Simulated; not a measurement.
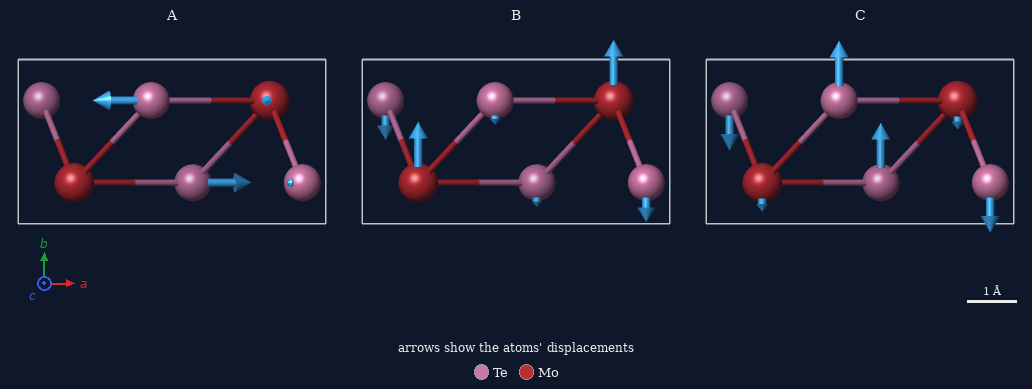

Modes of solid Te2Mo, space group P2₁/m (No. 11), at the zone centre. Displacements are drawn as blue arrows; their common scale and sign are arbitrary. Style: ball-and-stick. Shown: the cell of the calculation, outlined in the plane, without the vacuum, along the c axis.

Method: DFT PBEsol, scalar-relativistic, plane waves, PAW.

The frequencies depend somewhat on the k-mesh and the smearing.

Which are infrared-active and which Raman-active?

Answer. A is A_g, Raman-active by symmetry (126 cm⁻¹). B is A_u, infrared-active by symmetry (185 cm⁻¹). C is A_u, infrared-active by symmetry (108 cm⁻¹). The crystal has a centre of inversion, so no mode is both. In a metal the free carriers screen the infrared response.

The PBEsol phonon run behind this needed 6.9 min (wall time) on 2 threads of Intel Xeon 6975P-C (Granite Rapids), with a peak memory of 4.1 GiB. The host was shared, and the program was a development build.
